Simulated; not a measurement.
Structure data:

```
Co W
1.0
     5.12000    0.00000    0.00000
    -2.56000    4.43405    0.00000
     0.00000    0.00000    4.12000
Co W
6 2
Direct
  0.83300 0.66600 0.25000
  0.16700 0.83300 0.75000
  0.33400 0.16700 0.25000
  0.16700 0.33400 0.75000
  0.83300 0.16700 0.25000
  0.66600 0.83300 0.75000
  0.33333 0.66667 0.25000
  0.66667 0.33333 0.75000
```

Question: Before looking at a picture, describe the arrangement of atoms.

Answer: This is Co$_{3}$W. The atoms follow space group P6_3/mmc (No. 194); the Bravais lattice is primitive hexagonal. The cell has 8 atoms, namely 6 Co, 2 W. Each Co atom is coordinated by eight Co and four W in an anticuboctahedral arrangement (2.54 to 2.57 Å to Co, 2.53 to 2.56 Å to W). W bonds to twelve Co in an anticuboctahedral arrangement at 2.53 to 2.56 Å. The bonds build a three-dimensional framework.

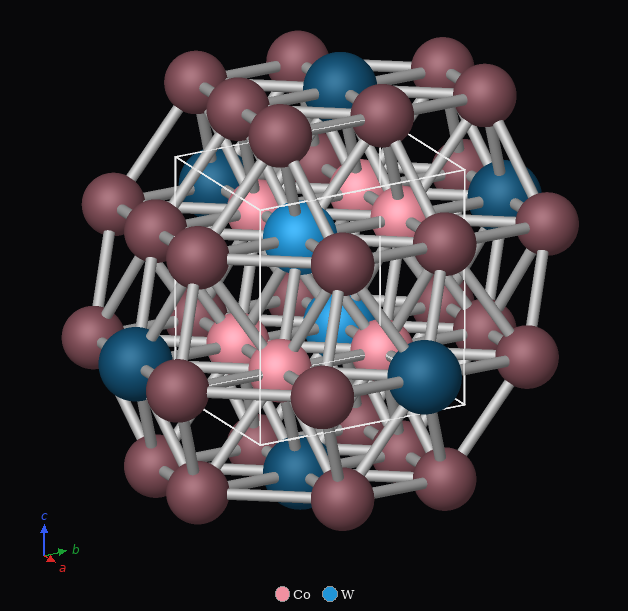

Figure: ball-and-stick view slightly off an axis. Atoms at the boundary of the conventional unit cell (the box) are drawn once for each face, edge or corner they touch. Bonded neighbours in the next cells are drawn too, in fainter colours. Colours: cobalt pink, tungsten blue.

It goes back to a structure as deposited in the Crystallography Open Database. Earlier steps of the study may have refined or changed the cell and positions. It was set up as input for a calculation with the program.

Run time: the PBE single point behind this (8 atoms in its input) lasted 0.32 s of wall time on 2 threads of Intel Xeon at 2.5 GHz (Skylake/Cascade Lake), with a peak memory of 0.097 GiB. Command: `dft run input.yaml --threads 2 --pin off --max-ram 5120MiB --backend cpu --events-out ev --progress --plain --runs-dir out`. The host was shared with other jobs. The program was a development build.
